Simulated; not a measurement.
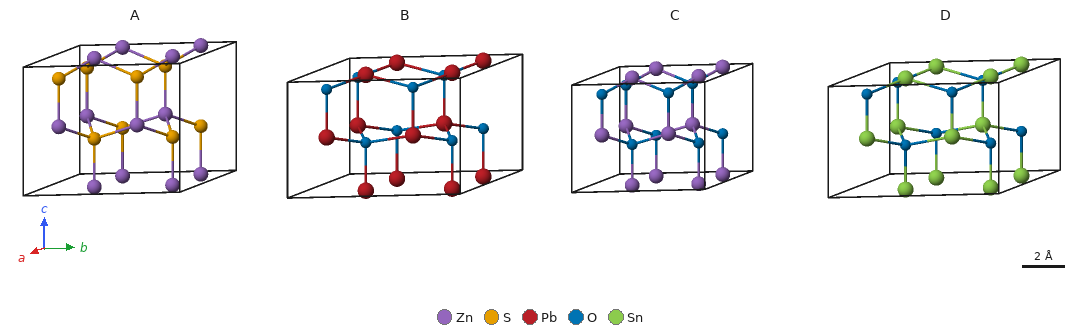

One structure type (space group P6_3mc for the parent) with different elements on its sites, each relaxed in cell and atoms to zero pressure (within 0.1 GPa). Style: ball-and-stick. Shown: the cell of the calculation, repeated to show the pattern, slightly off an axis.

All numbers below come from DFT r2SCAN, scalar-relativistic, plane waves, PAW. Settings: plane-wave cutoff 500 eV; occupations gaussian; smearing width 0.02 eV; no spin polarisation. The k-mesh is chosen for each cell (6×6×4, 6×6×6, 12×12×6).

> Give the formulas, and rank the crystals by volume per atom, smallest first.

C = ZnO (11.8 Å³), A = ZnS (19.6 Å³), D = SnO (20.0 Å³), B = PbO (21.4 Å³).

Timing: 4 of the runs behind this (r2SCAN cell relaxation) needed 43 s to 3.7 min of wall time each, on one thread of Intel Xeon at 2.5 GHz (Skylake/Cascade Lake). Shared hosts; development build.
